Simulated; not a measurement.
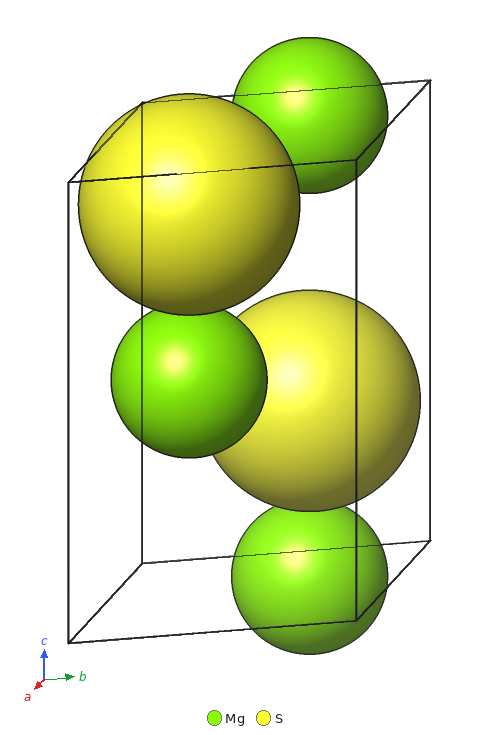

Drawn in the space-filling manner and seen slightly off an axis. The conventional unit cell is drawn as a box.

MgS, wurtzite, space group P6_3mc (No. 186), a = 4.029 Å, b = 4.029 Å, c = 6.454 Å, α = 90.00°, β = 90.00°, γ = 120.00°. The structure was taken from a structure listed in the Materials Project. Earlier steps of the study may have refined or changed the cell and positions. It was the input of a calculation with the program.

This one geometry was computed with an electronic-structure code (DFT, plane waves, PAW) at three levels of theory: HSE06, r2SCAN and PBE. It was relaxed beforehand with r2SCAN.

> How does the band gap change with the level of theory?

PBE: a gap of 3.47 eV, direct; r2SCAN: a gap of 4.15 eV, direct; HSE06: a gap of 4.53 eV, direct.

> Collect the results in a table.

| level | cutoff (eV) | k-mesh of the run's cell | gap (eV) | pressure (GPa) |
| --- | --- | --- | --- | --- |
| HSE06 | 420 | 6×6×4 | 4.53 | 0.0 |
| r2SCAN | 500 | 12×12×4 | 4.15 | 0.0 |
| PBE | 420 | 12×12×4 | 3.47 | 1.1 |

Gaps are taken on the k-mesh, the band path or extra points of each run.

Wall time of the runs with 4 atoms in the input: PBE single point, 1.6 s; r2SCAN single point, 2.8 s; HSE06 single point, 26 s. They ran on 4 threads of Intel Xeon 6975P-C (Granite Rapids). Each time covers all that its run computed. The hosts were shared, so the times are rough. The program was a development build.
